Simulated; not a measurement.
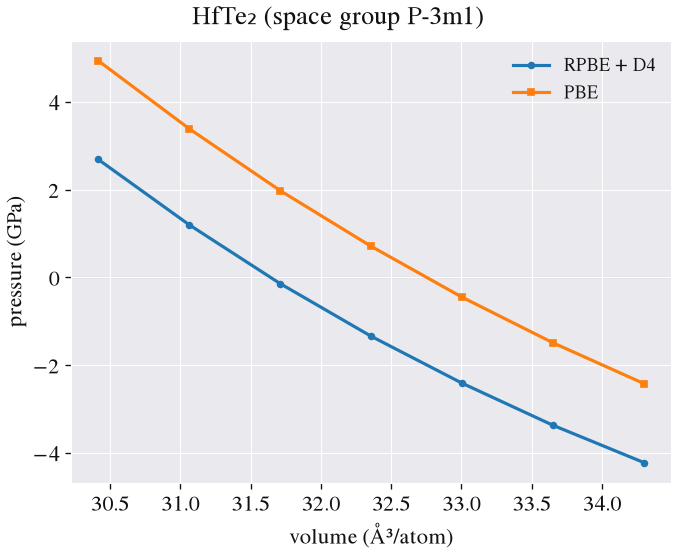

Pressure against volume, with one curve for each functional, for HfTe₂ (space group P-3m1).

Settings that differ: RPBE + D4: density cutoff 1680 eV, wave cutoff 420 eV, occupations cold smearing, potentials built-in PAW, smearing width 0.1 eV; PBE: density cutoff 2480 eV, wave cutoff 620 eV, occupations Fermi–Dirac, potentials unnamed-code-PAW-accurate, smearing width 0.05 eV.

The fitted equilibrium volumes, smallest first, are RPBE + D4 31.639, PBE 32.747 Å³/atom. The fitted bulk moduli, smallest first, are PBE 57.6, RPBE + D4 62.6 GPa. For RPBE + D4, the pressure falls from 2.69 GPa at volume 30.42 Å³/atom to −4.22 GPa at 34.30 Å³/atom, and changes sign near 31.64 Å³/atom. For PBE, the pressure falls from 4.94 GPa at volume 30.42 Å³/atom to −2.42 GPa at 34.30 Å³/atom, and changes sign near 32.75 Å³/atom.

Method: plane-wave DFT, no spin polarisation; energies at scaled volumes of the given cell, shape and fractions fixed, counted from the fit's minimum, third-order Birch-Murnaghan fit. All runs: no spin polarisation.

k mesh 8×8×4.

Note: the functional was run on potentials made for another functional (RPBE + D4); shape and atomic fractions are frozen while scaling, which makes layered, chain and framework solids too stiff.

Wall times with 3 atoms in the input: PBE single point (7 runs), 8.1 to 13 s each on 2 threads of Arm Neoverse V1; RPBE+D4 equation of state, 25 s on 2 threads of Arm Neoverse V2; PBE equation of state, 70 s on 2 threads of Arm Neoverse V1. This isn't a like-for-like benchmark. The hosts were shared, and the program was a development build.
